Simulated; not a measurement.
# Run report: W12HS24, single-point calculation (part 2 of 2)

The same run, continued: W12HS24 (defect cell, 37 atoms in the cell); DFT PBE, scalar-relativistic, plane waves, PAW, spin-polarised; cutoff 420 eV, 2×2×2 k-mesh, Gaussian smearing of 0.05 eV, collinear spins. The structure derives from a Materials Project entry.

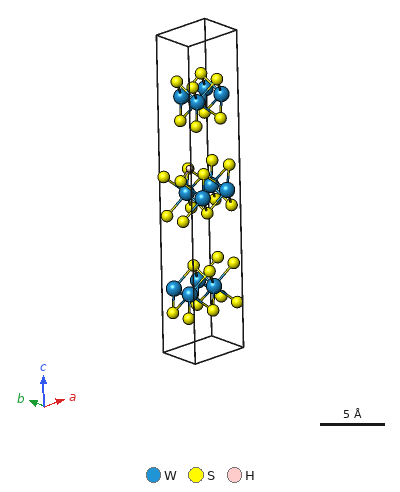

**Figure 1.** The input geometry (ball-and-stick view of the cell of the calculation, with the vacuum cut short, seen slightly off an axis). An atom can appear more than once, as a periodic image.

Log, continued
```
  k-point 0 ↑: bands = ["-69.0320", "-69.0156", "-69.0150", "-69.0150", "-68.7986", "-68.7895", "-68.7820", "-68.7819", "-68.7817", "-68.7594", "-68.7519", "-68.6771", "-33.4883", "-33.4882", "-33.4879", "-33.3091", "-33.2573", "-33.2550", "-33.2548", "-33.2548", "-33.2480", "-33.2474", "-33.2472", "-33.2356", "-33.2354", "-33.2347", "-33.2227", "-33.1802", "-33.1570", "-33.1566", "-33.0754", "-33.0549", "-33.0140", "-33.0139", "-33.0137", "-33.0081", "-33.0026", "-33.0020", "-33.0020", "-33.0020",
      "-32.9734", "-32.9720", "-32.9669", "-32.9620", "-32.9236", "-32.9235", "-32.8916", "-32.8353", "-9.8452", "-9.7492", "-9.6101", "-8.4342", "-8.2152", "-7.9802", "-7.7669", "-7.7363", "-7.7332", "-7.7303", "-7.5130", "-7.5082", "-7.4991", "-7.4988", "-7.4986", "-7.4746", "-7.4732", "-7.4717", "-7.3320", "-7.2480", "-7.2390", "-7.2384", "-7.2379", "-7.2280", "-2.1995", "-1.5597", "-1.5588", "-1.5577", "-1.4350", "-1.3384", "-1.3285", "-1.3243",
      "-1.3217", "-1.3153", "-1.2742", "-1.1828", "-0.4980", "-0.2234", "-0.2218", "-0.2207", "-0.0694", "-0.0448", "0.0135", "0.0138", "0.0143", "0.3454", "0.4950", "0.4996", "0.5050", "0.6685", "0.7221", "0.7364", "0.7429", "0.7640", "1.5077", "1.5084", "1.5088", "1.5736", "1.7159", "1.7405", "1.7419", "1.7420", "1.7428", "1.8281", "2.0671", "2.0675", "2.3001", "2.3001", "2.3061", "2.3643", "2.7177", "2.7693",
      "2.7711", "2.7768", "2.9216", "2.9523", "2.9628", "3.0109", "3.0116", "3.0120", "3.1535", "3.2940", "3.2949", "3.4334", "3.5279", "3.5280", "3.5690", "3.6353", "3.6374", "3.6390", "3.7147", "3.8081", "3.8475", "3.8718", "3.8720", "3.8723", "3.9867", "3.9880", "3.9907", "4.0756", "4.2222", "4.2247", "4.2248", "4.2308", "4.2899", "4.7857", "4.9830", "5.1809", "6.6562", "7.7685", "7.7691", "7.7707",
      "7.7936", "7.7949", "7.9363", "7.9432", "7.9469", "7.9680", "8.0027", "8.0030", "8.0031", "8.0048", "8.0172"]
  k-point 1 ↑: bands = ["-69.0320", "-69.0156", "-69.0150", "-69.0150", "-68.7986", "-68.7895", "-68.7820", "-68.7819", "-68.7817", "-68.7594", "-68.7519", "-68.6771", "-33.4883", "-33.4882", "-33.4879", "-33.3091", "-33.2573", "-33.2550", "-33.2548", "-33.2548", "-33.2480", "-33.2474", "-33.2472", "-33.2356", "-33.2354", "-33.2347", "-33.2227", "-33.1802", "-33.1570", "-33.1566", "-33.0754", "-33.0549", "-33.0140", "-33.0139", "-33.0137", "-33.0081", "-33.0026", "-33.0020", "-33.0020", "-33.0020",
      "-32.9734", "-32.9720", "-32.9669", "-32.9620", "-32.9236", "-32.9235", "-32.8916", "-32.8353", "-9.8452", "-9.7492", "-9.6101", "-8.4343", "-8.2152", "-7.9802", "-7.7669", "-7.7363", "-7.7332", "-7.7303", "-7.5130", "-7.5082", "-7.4991", "-7.4988", "-7.4986", "-7.4746", "-7.4732", "-7.4717", "-7.3320", "-7.2480", "-7.2390", "-7.2384", "-7.2379", "-7.2280", "-2.1995", "-1.5597", "-1.5588", "-1.5577", "-1.4350", "-1.3384", "-1.3285", "-1.3243",
      "-1.3217", "-1.3153", "-1.2742", "-1.1828", "-0.4980", "-0.2234", "-0.2218", "-0.2207", "-0.0694", "-0.0448", "0.0135", "0.0138", "0.0143", "0.3454", "0.4950", "0.4996", "0.5050", "0.6685", "0.7221", "0.7364", "0.7429", "0.7640", "1.5077", "1.5084", "1.5088", "1.5736", "1.7159", "1.7405", "1.7419", "1.7420", "1.7428", "1.8281", "2.0671", "2.0675", "2.3001", "2.3001", "2.3061", "2.3643", "2.7176", "2.7693",
      "2.7711", "2.7768", "2.9216", "2.9523", "2.9628", "3.0109", "3.0116", "3.0120", "3.1535", "3.2940", "3.2949", "3.4334", "3.5279", "3.5280", "3.5690", "3.6353", "3.6374", "3.6390", "3.7147", "3.8081", "3.8475", "3.8718", "3.8720", "3.8723", "3.9867", "3.9880", "3.9907", "4.0756", "4.2222", "4.2247", "4.2248", "4.2308", "4.2899", "4.7858", "4.9829", "5.1810", "6.6562", "7.7685", "7.7691", "7.7707",
      "7.7936", "7.7949", "7.9363", "7.9432", "7.9469", "7.9680", "8.0027", "8.0030", "8.0031", "8.0048", "8.0172"]
  k-point 2 ↑: bands = ["-69.0238", "-69.0234", "-69.0154", "-69.0150", "-68.7904", "-68.7901", "-68.7882", "-68.7820", "-68.7818", "-68.7603", "-68.7519", "-68.6775", "-33.4275", "-33.4272", "-33.3252", "-33.3240", "-33.2984", "-33.2976", "-33.2786", "-33.2782", "-33.2477", "-33.2474", "-33.1966", "-33.1962", "-33.1941", "-33.1938", "-33.1898", "-33.1679", "-33.0916", "-33.0915", "-33.0891", "-33.0650", "-33.0649", "-33.0449", "-33.0446", "-33.0392", "-33.0264", "-33.0237", "-33.0198", "-33.0141",
      "-33.0137", "-33.0039", "-32.9749", "-32.9631", "-32.9628", "-32.9419", "-32.9330", "-32.9266", "-9.0908", "-8.9256", "-8.9218", "-8.6907", "-8.6895", "-8.6743", "-8.1005", "-7.8820", "-7.8783", "-7.7671", "-7.7616", "-7.6560", "-7.6446", "-7.6412", "-7.5740", "-7.5440", "-7.5300", "-7.5294", "-7.4500", "-7.4475", "-7.2908", "-7.2272", "-7.2142", "-7.2132", "-1.6267", "-0.7803", "-0.7790", "-0.6002", "-0.5726", "-0.5593", "-0.5469", "-0.5454",
      "-0.5429", "-0.3663", "-0.3340", "-0.3322", "-0.3230", "-0.3024", "-0.1240", "-0.0991", "-0.0983", "-0.0551", "0.0494", "0.4250", "0.4303", "0.6341", "0.6609", "0.6652", "0.7690", "0.7734", "0.7912", "0.9848", "1.0087", "1.0137", "1.0534", "1.0561", "1.1759", "1.2793", "1.3000", "1.3430", "1.3605", "1.3721", "1.4274", "1.5625", "1.6041", "1.6047", "1.6130", "1.6229", "1.7868", "1.8259", "1.8401", "1.8462",
      "2.2329", "2.2337", "2.3905", "2.4665", "2.4668", "2.4931", "2.5204", "2.9017", "2.9061", "2.9848", "2.9908", "3.1220", "3.1373", "3.1375", "3.1633", "3.2126", "3.2241", "3.2257", "3.2260", "3.2285", "3.3559", "3.4204", "3.5016", "3.5270", "4.0541", "4.0580", "4.1984", "4.2886", "4.2944", "4.3153", "4.3206", "4.3391", "4.4461", "4.5522", "4.5529", "4.5683", "5.7228", "7.1725", "7.2303", "7.3184",
      "7.3206", "7.3814", "7.4321", "7.4563", "7.4592", "7.4861", "7.5194", "7.5281", "7.5692", "7.6065", "7.6107"]
  k-point 7 ↓: bands = ["-69.0233", "-69.0229", "-69.0149", "-69.0145", "-68.7903", "-68.7902", "-68.7880", "-68.7819", "-68.7818", "-68.7472", "-68.7464", "-68.5875", "-33.4265", "-33.4264", "-33.3244", "-33.3238", "-33.2978", "-33.2973", "-33.2778", "-33.2775", "-33.2470", "-33.2467", "-33.1956", "-33.1954", "-33.1939", "-33.1938", "-33.1833", "-33.0915", "-33.0915", "-33.0870", "-33.0808", "-33.0649", "-33.0649", "-33.0603", "-33.0447", "-33.0447", "-33.0358", "-33.0261", "-33.0139", "-33.0138",
      "-32.9982", "-32.9863", "-32.9629", "-32.9628", "-32.9405", "-32.8892", "-32.8531", "-32.7575", "-9.0303", "-8.9237", "-8.9229", "-8.6905", "-8.6896", "-8.6750", "-8.0938", "-7.8802", "-7.8794", "-7.7642", "-7.7636", "-7.6498", "-7.6448", "-7.6368", "-7.5812", "-7.5300", "-7.5298", "-7.5107", "-7.4487", "-7.4484", "-7.2806", "-7.2146", "-7.2138", "-7.1985", "-1.6510", "-0.7795", "-0.7792", "-0.5723", "-0.5606", "-0.5467", "-0.5455", "-0.5383",
      "-0.4649", "-0.3412", "-0.3329", "-0.3319", "-0.3220", "-0.2780", "-0.1389", "-0.0990", "-0.0984", "-0.0649", "0.3190", "0.4270", "0.4295", "0.6583", "0.6612", "0.6986", "0.7420", "0.7724", "0.7796", "0.9987", "1.0088", "1.0199", "1.0533", "1.0563", "1.1680", "1.2150", "1.2974", "1.3046", "1.3724", "1.3766", "1.4545", "1.5631", "1.6035", "1.6056", "1.6124", "1.6229", "1.7714", "1.8379", "1.8399", "1.9044",
      "2.2325", "2.2342", "2.3896", "2.4666", "2.4667", "2.5160", "2.6083", "2.9041", "2.9051", "2.9875", "2.9890", "3.1247", "3.1374", "3.1375", "3.1669", "3.2026", "3.2254", "3.2256", "3.2280", "3.2322", "3.3020", "3.4326", "3.4903", "3.5385", "4.0577", "4.0580", "4.2419", "4.2836", "4.2977", "4.3162", "4.3192", "4.3219", "4.4914", "4.5527", "4.5528", "4.6329", "6.3713", "7.1433", "7.1917", "7.3162",
      "7.3393", "7.3636", "7.3893", "7.4580", "7.4602", "7.4771", "7.5364", "7.5523", "7.5631", "7.6113", "7.6765"]
--- Löwdin populations: 37 sites ---
  site symbol       q [e]    m [muB]
     0      W     13.5606     0.2188
     1      W     13.5320    -0.0015
     2      W     13.5525     0.0238
     3      W     13.5525     0.0240
     4      W     13.5296     0.0019
     5      W     13.5291     0.0024
     6      W     13.5294     0.0004
     7      W     13.5293     0.0003
     8      W     13.5291     0.0001
     9      W     13.5291     0.0002
    10      W     13.5291     0.0000
    11      W     13.5291     0.0000
    12      S      6.1148     0.0003
    13      S      6.1139     0.0000
    14      S      6.1145     0.0001
    15      S      6.1146     0.0001
    16      S      6.1158     0.0001
    17      S      6.1154    -0.0000
    18      S      6.1151     0.0001
    19      S      6.1151     0.0001
    20      S      5.9836     0.0420
    21      S      6.1427     0.0102
    22      S      6.1348     0.0071
    23      S      6.1346     0.0071
    24      S      6.1192     0.0004
    25      S      6.1167     0.0000
    26      S      6.1211     0.0006
    27      S      6.1210     0.0006
    28      S      6.1170    -0.0000
    29      S      6.1170     0.0000
    30      S      6.1170     0.0000
    31      S      6.1170     0.0000
    32      S      6.1288     0.0206
    33      S      6.1071     0.0085
    34      S      6.1035     0.0032
    35      S      6.1033     0.0033
    36      H      0.9514     0.1024
  spilling = 0.009309 (of n_electrons = 313.000000)
--- Band densities, each state counted as filled ---
  window                                       electrons  max residual (eV)  cut levels
  e_range: [-0.25, 0.25]             0.500000 + 0.500000             1.5e-6           0
  e_range: [-1.2, 0]                 1.000000 + 0.500000             4.6e-6           0
  e_range: [0, 1.2]                  4.750000 + 5.250000             1.5e-6           0
```

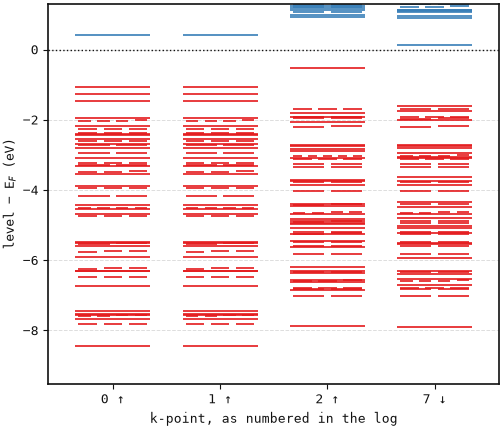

**Figure 2.** Kohn–Sham levels near the Fermi level (dotted) at the few k-points that the log prints; levels within 0.02 eV of each other stand side by side. The system is metallic on the full mesh.

Results in brief

| quantity | value |
| --- | --- |
| outcome | converged |
| electrons treated | 313 |
| free energy | −146312.0021 eV |
| Fermi energy | 6.251 eV |
| gap on the k-point mesh | none (metallic) |
| net moment of the cell | 0.50 μB |
| integrated absolute moment | 0.57 μB |
| largest force (length of the vector) | 0.044 eV/Å |
| hardware | 4 threads of Arm Neoverse V1, 24 GiB of memory available, shared host |
| wall time | 5.2 min (CPU time 21 min) |
| peak memory | 4.9 GiB |

Notes

Notes on the run: no lower state was ruled out. Spin–orbit coupling is left out, which matters for W. The k-point mesh may be coarse for a cell of this size, so the results may not be converged.
